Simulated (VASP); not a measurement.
**Sb: 7 runs along one coordinate**

System: Sb (2 atoms in the cell).
Method: Kohn-Sham DFT of a periodic cell, PBEsol, VASP PAW PBE potentials, recommended, no spin polarisation (VASP 6.6.1).

The 7 runs differ only in the geometry, by an even scaling of the cell at fixed fractional positions. The structure derives from a Materials Project entry.

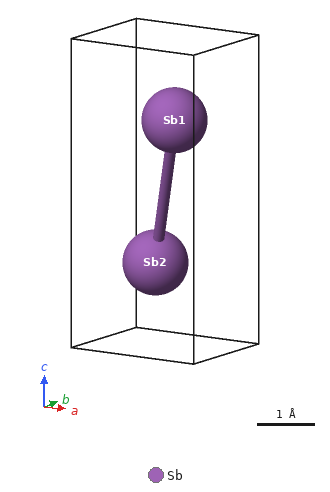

Figure 1. The structure of run 4 (ball-and-stick view of the cell of the calculation, seen slightly off an axis; atoms are numbered from 1 in the order of the input).

## INCAR of run 4
```
SYSTEM = Sb
PREC = Accurate ; ENCUT = 520
EDIFF = 1E-7 ; ISMEAR = -1
SIGMA = 0.05 ; LREAL = .False.
LASPH = .True. ; NELM = 100
ALGO = Normal ; ISIF = 2
LWAVE = .False. ; LCHARG = .False.
GGA = PS ; NBANDS = 12
```

## KPOINTS of run 4
```
regular mesh
0
Gamma
  9 9 5
  0 0 0
```

## POSCAR of run 4
```
Sb
1.0
    3.3545324186      0.0000000000      0.0000000000
   -1.6772662093      2.9051102923      0.0000000000
    0.0000000000      0.0000000000      5.4701606500
Sb
2
Direct
    0.6666666667      0.3333333333      0.7500000000
    0.3333333333      0.6666666667      0.2500000000
```

Command:
```bash
cat potpaw_PBE.64/Sb/POTCAR > POTCAR
mpirun -np 1 vasp_std > vasp.out
```

Run 2 differs from it as follows:
```diff
-    3.3545324186      0.0000000000      0.0000000000
-   -1.6772662093      2.9051102923      0.0000000000
-    0.0000000000      0.0000000000      5.4701606500
+    3.3091953418      0.0000000000      0.0000000000
+   -1.6545976709      2.8658472321      0.0000000000
+    0.0000000000      0.0000000000      5.3962304974
```

## Results, with one run withheld

| run | volume per atom (Å³) | free energy per atom, from the lowest run given (meV) | pressure (GPa) |
| --- | --- | --- | --- |
| 1 | 25.055 | 7.20 | 2.67 |
| 2 | 25.588 | ? | ? |
| 3 | 26.121 | 0.00 | −0.37 |
| 4 | 26.654 | 3.35 | −1.62 |
| 5 | 27.187 | 10.64 | −2.75 |
| 6 | 27.720 | 21.53 | −3.78 |
| 7 | 28.253 | 35.70 | −4.72 |

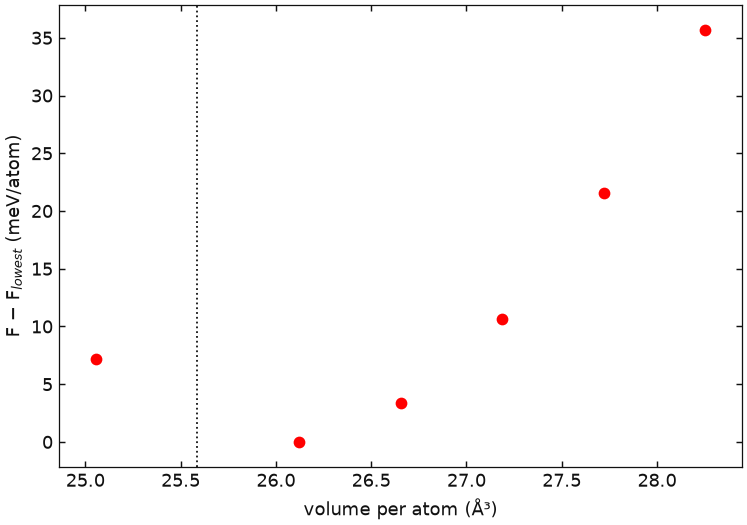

Figure 2. Free energy per atom of the runs given; the dotted line marks run 2.

Estimate the energy of run 2 from the others.

A cubic polynomial in V^(−2/3) (the Birch–Murnaghan form), fitted to the 6 runs given, misses them by at most 0.02 meV per atom. With x = V^(−2/3) − 0.11167 Å⁻², it reads F = 4.9219 − 4350.2 x + 9.3365e+05 x² + 5.7159e+05 x³ (meV per atom). At run 2 it gives 1.14 meV per atom, and the run itself gives 1.08. The slope of the fit gives a pressure −dF/dV of 1.05 GPa there, and the run prints 1.05 GPa. The fit has its minimum at 25.982 Å³ per atom, where V d²F/dV² gives 66.8 GPa. Cell shape and fractional positions are held, so this is the stiffness under even scaling; the relaxed bulk modulus wasn't computed.

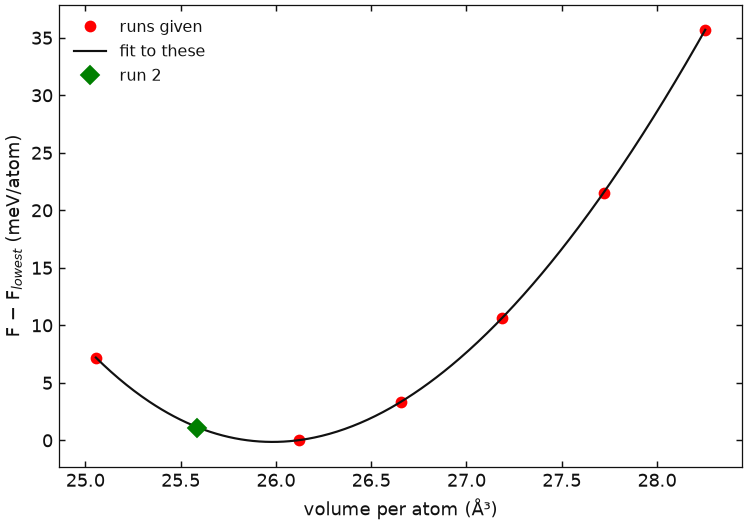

Figure 3. The fit and the withheld run.

## OSZICAR and lines of OUTCAR (run 2)
```
N       E                     dE             d eps       ncg     rms          rms(c)
DAV:   1     0.350515499911E+02    0.35052E+02   -0.36297E+03   864   0.666E+02
DAV:   2    -0.659686461381E+01   -0.41648E+02   -0.39914E+02  1180   0.110E+02
DAV:   3    -0.868318234808E+01   -0.20863E+01   -0.20491E+01  1092   0.274E+01
DAV:   4    -0.870120666732E+01   -0.18024E-01   -0.18021E-01   992   0.290E+00
DAV:   5    -0.870137522451E+01   -0.16856E-03   -0.16856E-03  1036   0.328E-01    0.256E+00
DAV:   6    -0.869195069171E+01    0.94245E-02   -0.36490E-03   964   0.286E-01    0.146E+00
DAV:   7    -0.868675855195E+01    0.51921E-02   -0.69902E-03   936   0.395E-01    0.359E-02
DAV:   8    -0.868674444727E+01    0.14105E-04   -0.92885E-05  1036   0.693E-02    0.146E-02
DAV:   9    -0.868674434241E+01    0.10487E-06   -0.17838E-06   980   0.101E-02    0.326E-03
DAV:  10    -0.868674378546E+01    0.55694E-06   -0.27281E-07  1008   0.273E-03    0.269E-03
DAV:  11    -0.868674342580E+01    0.35967E-06   -0.87722E-09   596   0.636E-04    0.161E-04
DAV:  12    -0.868674343465E+01   -0.88556E-08   -0.11597E-09   488   0.254E-04
   1 F= -.86867434E+01 E0= -.86815807E+01  d E =-.103255E-01
[... from OUTCAR:]
  free energy    TOTEN  =        -8.68674343 eV
  energy without entropy =       -8.67641789  energy(sigma->0) =       -8.68158066
 E-fermi :   8.9585     XC(G=0): -10.5554     alpha+bet :-13.9906
  free  energy   TOTEN  =        -8.6867434347 eV
  energy  without entropy=       -8.6764178876  energy(sigma->0) =       -8.68158066
```

Wall-clock times with 2 atoms in the input: PBEsol equation of state (6 runs), 12 to 23 s each; PBEsol single point, 22 s. They ran on one MPI rank of AMD EPYC 7R13 (Zen 3). This isn't a like-for-like benchmark. The hosts were shared with other jobs, which can slow a run.
